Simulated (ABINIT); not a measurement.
# Run report: TiAs, positron calculation (part 2 of 2)

Continued. System: TiAs (P6₃/mmc, 4 atoms in the cell). Method: Kohn-Sham DFT of a periodic cell, PBEsol, JTH PAW PBE v2.0, no spin polarisation (ABINIT 10.8.3); cutoff 353.75 eV, 6×6×4 k-mesh, fermi-dirac of 0.05 eV. The structure derives from a Materials Project entry.

Geometry of the input (Å; fractional positions):
```
3.6802  0.0000  0.0000
-1.8401  3.1871  0.0000
0.0000  0.0000  6.0237
As 0.3333  0.6667  0.2500
As 0.6667  0.3333  0.7500
Ti 0.0000  0.0000  0.0000
Ti 0.0000  0.0000  0.5000
```

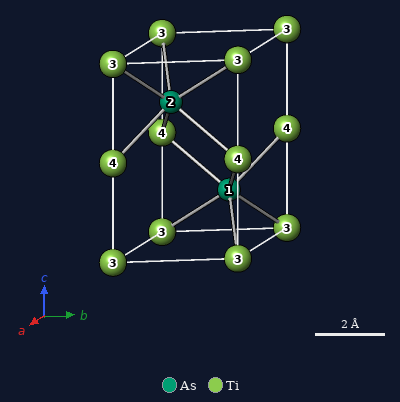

Fig. 1: The input geometry (ball-and-stick view of the cell of the calculation, seen slightly off an axis; atoms are numbered from 1 in the order of the input). An atom can appear more than once, as a periodic image.

Log, continued:
```
 cartesian forces (eV/Angstrom) at end:
    1      0.00000000000000     0.00000000000000    -0.00000000000000
    2     -0.00000000000000    -0.00000000000000    -0.00000000000000
    3     -0.00000000000000    -0.00000000000000    -0.00000000000000
    4     -0.00000000000000    -0.00000000000000    -0.00000000000000
 frms,max,avg= 1.3004816E-26 2.7587381E-26   0.000E+00  0.000E+00  0.000E+00 e/A
 length scales=  6.954546471147  6.954546471147 11.383080979258 bohr
              =  3.680187502200  3.680187502200  6.023667040000 angstroms
 Fermi (or HOMO) energy (hartree) =   0.28295   Average Vxc (hartree)=  -0.39941
 Eigenvalues (hartree) for nkpt=  21  k points:
 kpt#   1, nband= 33, wtk=  0.00694, kpt=  0.0000  0.0000  0.0000 (reduced coord)
  -1.81404   -1.81300   -1.01267   -1.01267   -1.01238   -1.01238   -1.01204   -1.01204
  -1.01196   -1.01192   -1.01162   -1.01162   -0.94711   -0.94711   -0.94598   -0.94598
  -0.94586   -0.93552   -0.18621   -0.10864    0.06445    0.17887    0.17887    0.23464
   0.27628    0.27628    0.28207    0.28207    0.31355    0.31513    0.31513    0.33994
   0.33994
      occupation numbers for kpt#   1
   2.00000    2.00000    2.00000    2.00000    2.00000    2.00000    2.00000    2.00000
   2.00000    2.00000    2.00000    2.00000    2.00000    2.00000    2.00000    2.00000
   2.00000    2.00000    2.00000    2.00000    2.00000    2.00000    2.00000    2.00000
   1.94843    1.94843    1.23523    1.23523    0.00000    0.00000    0.00000    0.00000
   0.00000
 prteigrs : prtvol=0 or 1, do not print more k-points.

--- !EnergyTerms
iteration_state     : {dtset: 1, }
comment             : Components of total free energy in Hartree
kinetic             :  2.34872526147175E+01
hartree             :  8.54319847398395E+01
xc                  : -1.07689210424320E+01
Ewald energy        : -2.10875060600742E+02
psp_core            :  1.10834711222536E+01
local_psp           : -2.39395136241347E+02
PAW spherical_terms : -3.97730797381981E+00
internal            : -3.45013717381530E+02
'-kT*entropy'       : -9.42370454769404E-04
total_energy        : -3.45014659751985E+02
total_energy_eV     : -9.38832716703698E+03
...

--- !EnergyTermsDC
iteration_state     : {dtset: 1, }
comment             : '"Double-counting" decomposition of free energy'
band_energy         : -3.68117973991424E+01
Ewald energy        : -2.10875060600742E+02
psp_core            :  1.10834711222536E+01
xc_dc               : -8.33487483479327E+01
PAW spherical_terms : -2.50615812890866E+01
internal            : -3.45013716514650E+02
'-kT*entropy'       : -9.42370454769404E-04
total_energy_dc     : -3.45014658885105E+02
total_energy_dc_eV  : -9.38832714344797E+03
...

--- !EnergyTermsWithPAWCore
iteration_state     : {dtset: 1, }
comment             : 'Components of total free energy, including PAW core contributions'
Total energy        : -6.22465962882567E+03
Total energy DC     : -6.22465962795878E+03
Total energy (eV)   : -1.69381617409740E+05
Total energy DC (eV): -1.69381617386151E+05
...

 Cartesian components of stress tensor (hartree/bohr^3)
  sigma(1 1)=  1.32470733E-04  sigma(3 2)=  0.00000000E+00
  sigma(2 2)=  1.32470732E-04  sigma(3 1)=  0.00000000E+00
  sigma(3 3)=  7.50821098E-05  sigma(2 1)=  0.00000000E+00

-Cartesian components of stress tensor (GPa)         [Pressure= -3.3346E+00 GPa]
- sigma(1 1)=  3.89742353E+00  sigma(3 2)=  0.00000000E+00
- sigma(2 2)=  3.89742350E+00  sigma(3 1)=  0.00000000E+00
- sigma(3 3)=  2.20899194E+00  sigma(2 1)=  0.00000000E+00

================================================================================
== DATASET  2 ==================================================================

--- !DatasetInfo
iteration_state: {dtset: 2, }
dimensions: {natom: 4, nkpt: 1, mband: 1, nsppol: 1, nspinor: 1, nspden: 1, mpw: 550, }
cutoff_energies: {ecut:  13.0, pawecutdg:  26.0, }
electrons: {nelect:   1.00000000E+00, charge:   0.00000000E+00, occopt:   2.00000000E+00, tsmear:   1.00000000E-02, }
meta: {optdriver: 0, ionmov: 0, optcell: 0, iscf: 17, paral_kgb: 0, }
...

 mkfilename : getden/=0, take file _DEN from output of DATASET   1.

 Real(R)+Recip(G) space primitive vectors, cartesian coordinates (Bohr,Bohr^-1):
 R(1)=  6.9545465  0.0000000  0.0000000  G(1)=  0.1437908  0.0830177  0.0000000
 R(2)= -3.4772732  6.0228139  0.0000000  G(2)=  0.0000000  0.1660353  0.0000000
 R(3)=  0.0000000  0.0000000 11.3830810  G(3)=  0.0000000  0.0000000  0.0878497
 Unit cell volume ucvol=  4.7679104E+02 bohr^3
 Angles (23,13,12)=  9.00000000E+01  9.00000000E+01  1.20000000E+02 degrees

 Coarse grid specifications (used for wave-functions):

 getcut: wavevector=  0.0000  0.0000  0.0000  ngfft=  24  24  40
         ecut(hartree)=     13.000   => boxcut(ratio)=   2.12621

 Fine grid specifications (used for densities):

 getcut: wavevector=  0.0000  0.0000  0.0000  ngfft=  32  32  54
         ecut(hartree)=     26.000   => boxcut(ratio)=   2.00461

--- Pseudopotential description ------------------------------------------------
- pspini: atom type   1  psp file is ./As.GGA_PBE-JTH.xml
 Pseudopotential format is: paw10
 basis_size (lnmax)=  6 (lmn_size= 18), orbitals=   0   0   1   1   2   2
 Spheres core radius: rc_sph= 2.10391912
 Shapefunction is BESSEL type: shapef(r,l)=aa(1,l)*jl(q(1,l)*r)+aa(2,l)*jl(q(2,l)*r)
 Radius for shape functions =  1.70360438
 Compensation charge density is not taken into account in XC energy/potential

- pspini: atom type   2  psp file is ./Ti.GGA_PBE-JTH.xml
 Pseudopotential format is: paw10
 basis_size (lnmax)=  6 (lmn_size= 18), orbitals=   0   0   1   1   2   2
 Spheres core radius: rc_sph= 2.30802695
 Shapefunction is BESSEL type: shapef(r,l)=aa(1,l)*jl(q(1,l)*r)+aa(2,l)*jl(q(2,l)*r)
 Radius for shape functions =  2.01037111
 Compensation charge density is not taken into account in XC energy/potential

--------------------------------------------------------------------------------

================================================================================

--- !BeginCycle
iteration_state: {dtset: 2, }
solver: {iscf: 17, nstep: 80, nline: 10, wfoptalg: 10, }
tolerances: {toldfe: 1.00E-07, }
...

     iter   Etot(hartree)      deltaE(h)  residm     nres2
 ETOT  1  -345.32285130073    -3.453E+02 2.039E+01 1.270E-01
 ETOT  2  -345.43077691448    -1.079E-01 5.382E+00 4.272E-02
 ETOT  3  -345.47334583708    -4.257E-02 3.221E-01 6.096E-03
 ETOT  4  -345.47429078102    -9.449E-04 5.180E-03 4.621E-04
 ETOT  5  -345.47431672057    -2.594E-05 1.295E-04 2.341E-05
 ETOT  6  -345.47431720048    -4.799E-07 3.806E-06 6.865E-07
 ETOT  7  -345.47431723332    -3.284E-08 1.347E-07 1.983E-08
 ETOT  8  -345.47431723451    -1.187E-09 4.866E-09 1.235E-09

 At SCF step    8, etot is converged :
  for the second time, diff in etot=  1.187E-09 < toldfe=  1.000E-07

--- !ResultsGS
iteration_state: {dtset: 2, }
comment   : Summary of ground state results
lattice_vectors:
- [  6.9545465,   0.0000000,   0.0000000, ]
- [ -3.4772732,   6.0228139,   0.0000000, ]
- [  0.0000000,   0.0000000,  11.3830810, ]
lattice_lengths: [   6.95455,    6.95455,   11.38308, ]
lattice_angles: [ 90.000,  90.000, 120.000, ] # degrees, (23, 13, 12)
lattice_volume:   4.7679104E+02
convergence: {deltae: -1.187E-09, res2:  1.235E-09, residm:  4.866E-09, diffor:  0.000E+00, }
etotal    :  -3.45474317E+02
entropy   :   0.00000000E+00
fermie    :  -4.59658349E-01
cartesian_stress_tensor: null
pressure_GPa: null
xred      :
- [  3.3333E-01,   6.6667E-01,   2.5000E-01, As]
- [  6.6667E-01,   3.3333E-01,   7.5000E-01, As]
- [  0.0000E+00,   0.0000E+00,   0.0000E+00, Ti]
- [  0.0000E+00,   0.0000E+00,   5.0000E-01, Ti]
cartesian_forces: null
force_length_stats: {min: null, max: null, mean: null, }
...

 Integrated electronic density in atomic spheres:
 ------------------------------------------------
 Atom  Sphere_radius  Integrated_density
    1        2.10392          0.02390376
    2        2.10392          0.02390376
    3        2.30803          0.04921604
    4        2.30803          0.04921604

--------------------------------------------------------------------------------
 Results for electron-positron annihilation:

2 computations of positron lifetime have been performed (with different enhancement factors).

########## Lifetime computation 1

 # Zero-positron density limit of Arponen and Pajanne provided by Boronski & Nieminen
   Ref.: Boronski and R.M. Nieminen, Phys. Rev. B 34, 3820 (1986)
 # Enhancement factor of Boronski & Nieminen
   Ref.: Boronski and R.M. Nieminen, Phys. Rev. B 34, 3820 (1986)

 Positron lifetime                         (ps)   =  1.72014199E+02
 Positron lifetime with IPM for core elec. (ps)   =  1.72950269E+02
 Annihilation rate                         (ns-1) =  5.81347359E+00
 Annihilation rate with IPM for core elec. (ns-1) =  5.78200894E+00

 Annihilation rate core/valence decomposition:
   Core    contribution to ann.rate          (ns-1) =  1.84017439E-01
   Valence contribution to ann.rate          (ns-1) =  5.62945615E+00
   Core    contribution to ann.rate with IPM (ns-1) =  1.44387067E-01
   Valence contribution to ann.rate with IPM (ns-1) =  5.63762187E+00

 Annihilation rate PAW decomposition:
   Plane-wave contribution to ann.rate          (ns-1) =  5.75152610E+00
   Plane-wave valence contribution to ann.rate  (ns-1) =  5.67248567E+00
   On-site core contribution to ann.rate        (ns-1) =  1.04977012E-01
   On-site valence contribution to ann.rate     (ns-1) = -4.30295242E-02
   Plane-wave contribution to ann.rate with IPM (ns-1) =  5.72125041E+00
   Plane-wave core contrb. to ann.rate with IPM (ns-1) =  3.97340705E-02

########## Lifetime computation 2

 # Zero-positron density limit of Arponen and Pajanne provided by Boronski & Nieminen
   Ref.: Boronski and R.M. Nieminen, Phys. Rev. B 34, 3820 (1986)
 # Enhancement factor of Boronski & Nieminen IN THE RPA LIMIT
   Ref.: Boronski and R.M. Nieminen, Phys. Rev. B 34, 3820 (1986)

 Positron lifetime                         (ps)   =  1.61394713E+02
 Positron lifetime with IPM for core elec. (ps)   =  1.62218305E+02
 Annihilation rate                         (ns-1) =  6.19598981E+00
 Annihilation rate with IPM for core elec. (ns-1) =  6.16453242E+00

 Annihilation rate core/valence decomposition:
   Core    contribution to ann.rate          (ns-1) =  1.84043373E-01
   Valence contribution to ann.rate          (ns-1) =  6.01194644E+00
   Core    contribution to ann.rate with IPM (ns-1) =  1.44387067E-01
   Valence contribution to ann.rate with IPM (ns-1) =  6.02014535E+00

 Annihilation rate PAW decomposition:
   Plane-wave contribution to ann.rate          (ns-1) =  6.13472836E+00
   Plane-wave valence contribution to ann.rate  (ns-1) =  6.05564724E+00
   On-site core contribution to ann.rate        (ns-1) =  1.04962258E-01
   On-site valence contribution to ann.rate     (ns-1) = -4.37008029E-02
   Plane-wave contribution to ann.rate with IPM (ns-1) =  6.10446193E+00
   Plane-wave core contrb. to ann.rate with IPM (ns-1) =  3.97340705E-02

      (*) IPM=Independent particle Model

================================================================================

 ----iterations are completed or convergence reached----

 Mean square residual over all n,k,spin=   48.663E-10; max=  48.663E-10
 reduced coordinates (array xred) for    4 atoms
       0.333333333333      0.666666666667      0.250000000000
       0.666666666667      0.333333333333      0.750000000000
       0.000000000000      0.000000000000      0.000000000000
       0.000000000000      0.000000000000      0.500000000000
 rms dE/dt=  0.0000E+00; max dE/dt=  0.0000E+00; dE/dt below (all hartree)
    1       0.000000000000      0.000000000000      0.000000000000
    2       0.000000000000      0.000000000000      0.000000000000
    3       0.000000000000      0.000000000000      0.000000000000
    4       0.000000000000      0.000000000000      0.000000000000

 cartesian coordinates (angstrom) at end:
    1      0.00000000000000     2.12475724510165     1.50591676000000
    2      1.84009375110000     1.06237862255082     4.51775028000000
    3      0.00000000000000     0.00000000000000     0.00000000000000
    4      0.00000000000000     0.00000000000000     3.01183352000000
 length scales=  6.954546471147  6.954546471147 11.383080979258 bohr
              =  3.680187502200  3.680187502200  6.023667040000 angstroms
 Fermi (or HOMO) energy (hartree) =  -0.45966   Average Vxc (hartree)=  -0.33843
 Eigenvalues (hartree) for nkpt=   1  k points:
 kpt#   1, nband=  1, wtk=  1.00000, kpt=  0.0000  0.0000  0.0000 (reduced coord)
  -0.45966

--- !EnergyTerms
iteration_state     : {dtset: 2, }
comment             : Components of total free energy in Hartree
kinetic             :  1.16317952608245E-01
local_psp           : -1.03287445348612E+00
PAW spherical_terms :  8.04812885784558E-04
positronic          : -9.15751687992081E-01
electronic          : -3.45014658885105E+02
electron_positron_interaction:  4.56102945456375E-01
total_energy        : -3.45474307627641E+02
total_energy_eV     : -9.40083482291859E+03
...

--- !EnergyTermsDC
iteration_state     : {dtset: 2, }
comment             : '"Double-counting" decomposition of free energy'
band_energy         : -4.59658349400462E-01
PAW spherical_terms :  0.00000000000000E+00
electron_positron_dc: -4.56102945459109E-01
positronic          : -9.15761294859560E-01
electronic          : -3.45014658885105E+02
electron_positron_interaction:  4.56102945456375E-01
total_energy_dc     : -3.45474317234508E+02
total_energy_dc_eV  : -9.40083508433477E+03
...

== END DATASET(S) ==============================================================
================================================================================

 -outvars: echo values of variables after computation  --------
            acell      6.9545464711E+00  6.9545464711E+00  1.1383080979E+01 Bohr
           etotal1    -3.4501465889E+02
           etotal2    -3.4547431723E+02
            fcart1     3.0974215033E-28  5.3648914160E-28 -0.0000000000E+00
                      -3.0974215033E-28 -5.3648914160E-28 -0.0000000000E+00
                      -0.0000000000E+00 -0.0000000000E+00 -0.0000000000E+00
                      -0.0000000000E+00 -0.0000000000E+00 -0.0000000000E+00
            fcart2     9.9999999999E+99  9.9999999999E+99  9.9999999999E+99
                       9.9999999999E+99  9.9999999999E+99  9.9999999999E+99
                       9.9999999999E+99  9.9999999999E+99  9.9999999999E+99
                       9.9999999999E+99  9.9999999999E+99  9.9999999999E+99
            rprim      1.0000000000E+00  0.0000000000E+00  0.0000000000E+00
                      -5.0000000000E-01  8.6602540380E-01  0.0000000000E+00
                       0.0000000000E+00  0.0000000000E+00  1.0000000000E+00
           strten1     1.3247073320E-04  1.3247073236E-04  7.5082109842E-05
                       0.0000000000E+00  0.0000000000E+00  0.0000000000E+00
           strten2     9.9999999999E+99  9.9999999999E+99  9.9999999999E+99
                       9.9999999999E+99  9.9999999999E+99  9.9999999999E+99
           xangst      8.8570777869E-17  2.1247572451E+00  1.5059167600E+00
                       1.8400937511E+00  1.0623786226E+00  4.5177502800E+00
                       0.0000000000E+00  0.0000000000E+00  0.0000000000E+00
                       0.0000000000E+00  0.0000000000E+00  3.0118335200E+00
             xred      3.3333333333E-01  6.6666666667E-01  2.5000000000E-01
                       6.6666666667E-01  3.3333333333E-01  7.5000000000E-01
                       0.0000000000E+00  0.0000000000E+00  0.0000000000E+00
                       0.0000000000E+00  0.0000000000E+00  5.0000000000E-01
 Calculation completed.
```

Key numbers:

- outcome: converged
- space group (tolerance 0.01 Å): P6₃/mmc (194)
- electrons treated: 54
- free energy: −9388.3271 eV
- positron lifetime (one of the program's estimates): 161.4 ps
- Fermi energy: 7.699 eV
- gap on the k-point mesh: none (metallic)
- pressure: −3.33 GPa
- largest force (length of the vector): under 0.001 eV/Å

Remarks:

Points of doubt noted for this run: PAW basis incomplete for positron.

Hardware: one thread of Arm Neoverse V1. The host was shared with other jobs.
